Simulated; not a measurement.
# Calculations on SiO2

Part 1: Relaxation

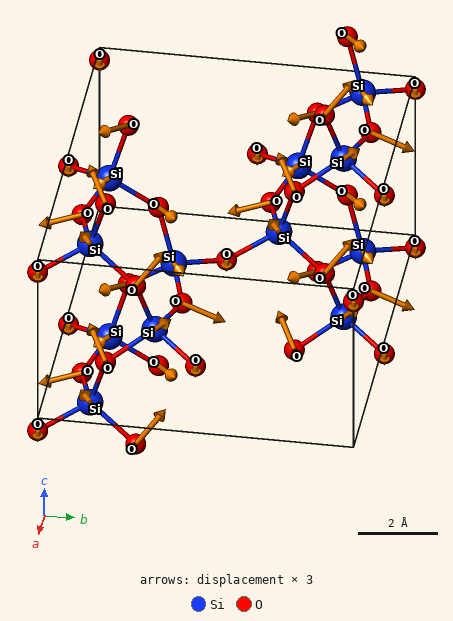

A relaxation of a crystal of SiO₂ (set up in Ima2). The starting structure is drawn; orange arrows show the displacements (the part carried along by the change of the cell is left out), 3 times their true length.

Style: ball-and-stick. Shown: the conventional cell (2 times the calculation's cell), from a free direction. Lengths and directions refer to the drawn axes.

Case: relaxed at 4 GPa.

The calculation used an electronic-structure code, DFT r2SCAN, scalar-relativistic, plane waves, PAW.

Input file:
```yaml
crystal:
  lattice:
    - [-4.8289456111, 4.0568752891, 2.4312693789]
    - [4.8289456111, -4.0568752891, 2.4312693789]
    - [4.8289456111, 4.0568752891, -2.4312693789]
  atoms:
    - { symbol: Si, position: [0.8526432112, 0.5953962393, 0.4474998848] }
    - { symbol: Si, position: [0.1478963545, 0.4051433264, 0.5525001152] }
    - { symbol: Si, position: [0.8526432112, 0.9051433264, 0.7572469719] }
    - { symbol: Si, position: [0.1478963545, 0.0953962393, 0.2427530281] }
    - { symbol: O, position: [0.8984611479, 0.7616035336, 0.2675883777] }
    - { symbol: O, position: [0.0789433912, 0.0789433912, 0.0] }
    - { symbol: O, position: [0.4940151559, 0.2616035336, 0.3631423857] }
    - { symbol: O, position: [0.4940151559, 0.6308727702, 0.7324116223] }
    - { symbol: O, position: [0.1248652278, 0.2834597193, 0.3414055085] }
    - { symbol: O, position: [0.9420542108, 0.7834597193, 0.6585944915] }
    - { symbol: O, position: [0.0789433912, 0.5789433912, 0.5] }
    - { symbol: O, position: [0.8984611479, 0.1308727702, 0.6368576143] }
basis:
  ecutwfc: 500
kpoints:
  mp_grid: { grid: [6, 6, 6] }
hamiltonian:
  xc: r2scan
scf:
  occupations: { method: gaussian, width: 0.02 }
output:
  forces: true
  stress: true
  eigenvalues: true
relax:
  adjacent_minimum: "off"
  f_tol: 0.008
  max_steps: 50
  cell: { stress_tol: 0.08, p_target: 4.0 }
```

Run as
```bash
dft run input.yaml --threads 2 --pin off --max-ram 5120MiB --backend cpu --events-out ev --progress --plain --runs-dir out
```

Atoms of which element are displaced furthest, and by how much?

Oxygen: up to 0.43 Å, against 0.21 Å for silicon.

What happened in the run?

The largest moves relative to the cell, 0.43 Å, are those of O5, O7, O8 and O12. O7 goes roughly along [−1 1 1]. Largest moves by element: O 0.43 Å, Si 0.21 Å. The drawn cell changes as follows: a 9.658 → 10.430 Å (+8.0 %), b 8.114 → 7.305 Å (−10.0 %), c 4.863 → 4.721 Å (−2.9 %); the volume changes by −5.6 %. Near-neighbour distances that change, for instance: Si1–O10 1.572 → 1.619 Å, Si1–O7 1.570 → 1.612 Å, Si1–O11 1.557 → 1.592 Å. Bond angles that change, for instance: Si1–O10–Si3 144.1° → 125.6°, Si1–O7–Si4 139.1° → 129.6°, Si3–O6–Si4 151.6° → 144.3°. The space group stays Ima2 (No. 46). Over 10 accepted moves (12 points after the start) the energy falls by 27.4 meV per atom. With the target pressure of 4 GPa, the enthalpy E + pV changes by −49.6 meV per atom. The largest force component goes from 0.9 to 0.00078 eV/Å. Pressure: 14.96 GPa at the start and 4.03 GPa at the end. The line search rejected the trial step at point 6 of the run, counted from 0. The SCF was repeated once at an unchanged geometry on a basis and grid sized afresh for the cell, which shifted the energy by 0.5 meV per atom at most.

Part 2: Relaxation

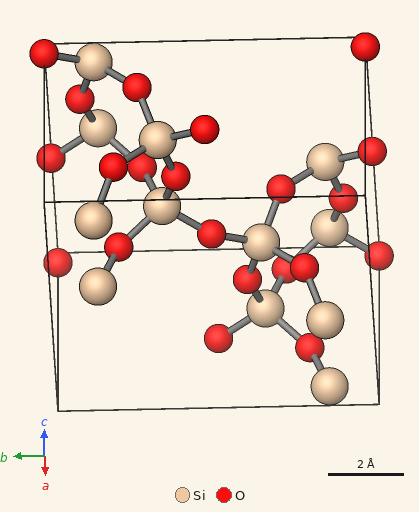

Starting structure of solid SiO$_{2}$ (set up in Ima2). Style: ball-and-stick. Shown: the conventional cell (2 times the calculation's cell), from a free direction. Lengths and directions refer to the drawn axes.

Case: relaxed at -1 GPa.

Method: DFT r2SCAN, scalar-relativistic, plane waves, PAW.

Input
```yaml
crystal:
  lattice:
    - [-4.9338856243, 4.2878215758, 2.5602004259]
    - [4.9338856243, -4.2878215758, 2.5602004259]
    - [4.9338856243, 4.2878215758, -2.5602004259]
  atoms:
    - { symbol: Si, position: [0.8502016474, 0.5923604333, 0.4417899475] }
    - { symbol: Si, position: [0.1505704858, 0.4084116999, 0.5582100525] }
    - { symbol: Si, position: [0.8502016474, 0.9084116999, 0.7578412141] }
    - { symbol: Si, position: [0.1505704858, 0.0923604333, 0.2421587859] }
    - { symbol: O, position: [0.9230070541, 0.7683549662, 0.272048792] }
    - { symbol: O, position: [0.0618791559, 0.0618791559, 0.0] }
    - { symbol: O, position: [0.4963061742, 0.2683549662, 0.3453479121] }
    - { symbol: O, position: [0.4963061742, 0.6509582621, 0.727951208] }
    - { symbol: O, position: [0.124081395, 0.2734544626, 0.3506269324] }
    - { symbol: O, position: [0.9228275302, 0.7734544626, 0.6493730676] }
    - { symbol: O, position: [0.0618791559, 0.5618791559, 0.5] }
    - { symbol: O, position: [0.9230070541, 0.1509582621, 0.6546520879] }
basis:
  ecutwfc: 500
kpoints:
  mp_grid: { grid: [6, 6, 6] }
hamiltonian:
  xc: r2scan
scf:
  occupations: { method: gaussian, width: 0.02 }
output:
  forces: true
  stress: true
  eigenvalues: true
relax:
  adjacent_minimum: "off"
  f_tol: 0.008
  max_steps: 50
  cell: { stress_tol: 0.08, p_target: -1.0 }
```

Command:
```bash
dft run input.yaml --threads 2 --pin off --max-ram 5120MiB --backend cpu --events-out ev --progress --plain --runs-dir out
```

Predict the outcome.

The largest moves relative to the cell, 0.15 Å, are those of O5, O7, O8 and O12. O5 goes along [0 −1 −1]. Si stays in place. The volume changes by +3.0 %, with a 9.868 → 9.866 Å (0.0 %), b 8.576 → 8.690 Å (+1.3 %), c 5.120 → 5.208 Å (+1.7 %). Near-neighbour distances that change, for instance: Si1–O5 1.620 → 1.614 Å. Among the angles between lasting bonds that change: Si3–O6–Si4 157.4° → 166.2°, Si1–O7–Si4 144.0° → 150.9°. The space group stays Ima2 (No. 46). After 4 accepted moves (5 points after the start) the energy has risen by 1.6 meV per atom. With the target pressure of -1 GPa, the enthalpy E + pV changes by −1.8 meV per atom. The largest force component goes from 0.086 to 0.0062 eV/Å. Pressure: −1.37 GPa at the start and −1.00 GPa at the end. At 1 point the geometry stayed and the basis and grid were re-selected for the new cell (energy shift of 0.1 meV per atom at most each time).

After the run, drawn alike:

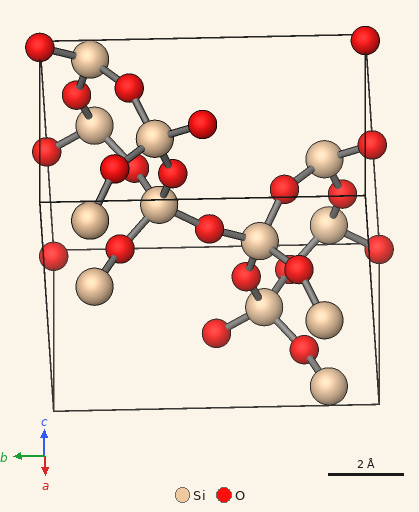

Part 3: Series

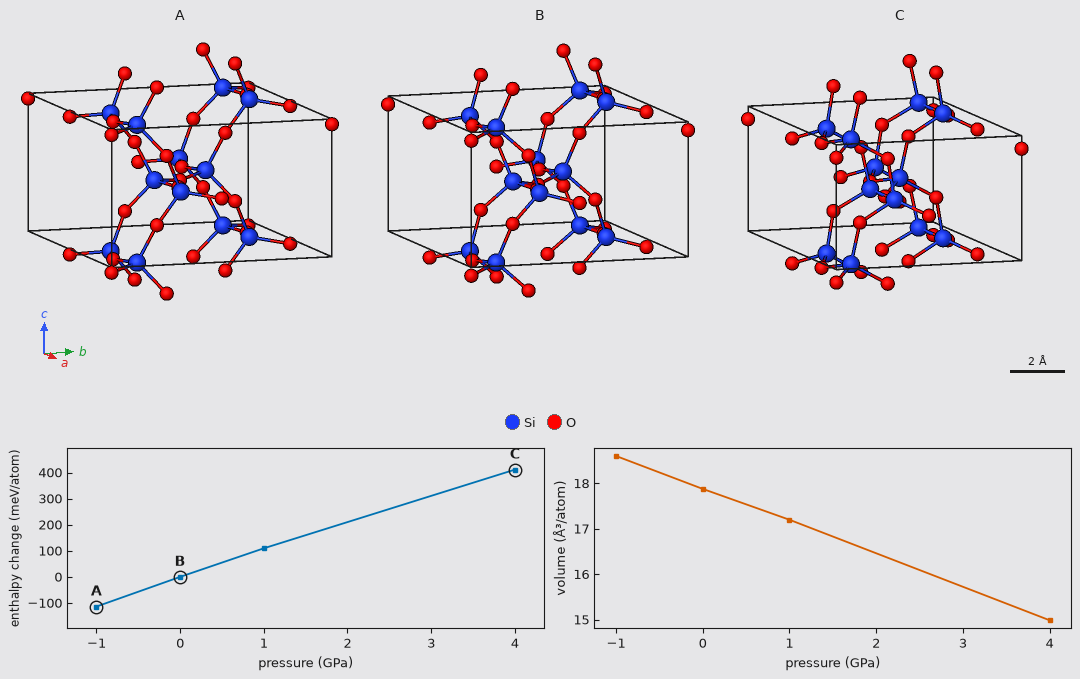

Members of a series of calculations on a crystal of SiO2 (set up in Ima2), marked on the first curve. A ball-and-stick model of the conventional cell (2 times the calculation's cell), seen slightly off an axis. Lengths and directions refer to the drawn axes.

Level of theory: DFT r2SCAN, scalar-relativistic, plane waves, PAW. Settings: plane-wave cutoff 500 eV; k-point mesh 6 × 6 × 6; occupations gaussian; smearing width 0.02 eV; no spin polarisation.

How does the crystal respond to pressure?

Answer. The structure is relaxed at several pressures. A (pressure −1.0 GPa): enthalpy change −114 meV/atom, volume 18.60 Å³ per atom. B (pressure 0.0 GPa): enthalpy change 0.0 meV/atom, volume 17.88 Å³ per atom. C (pressure 4.0 GPa): enthalpy change 411 meV/atom, volume 14.99 Å³ per atom. The rest compares A with C. Cell: a 9.866 → 10.430 Å (+5.7 %), b 8.690 → 7.305 Å (−15.9 %), c 5.208 → 4.721 Å (−9.4 %). Volume −19.4 %. Among the bonded contacts that change: O–Si 1.612 → 1.592 to 1.619 Å.

Cost: 4 of the runs behind this (inputs of 12 atoms) took 4 to 7.8 min of wall time each, on 2 threads of Arm Neoverse V2 or Intel Xeon Platinum 8259CL (Skylake/Cascade Lake). Of these: r2SCAN cell relaxation, 5.6 min. The hosts were shared with other jobs. The program was a development build.
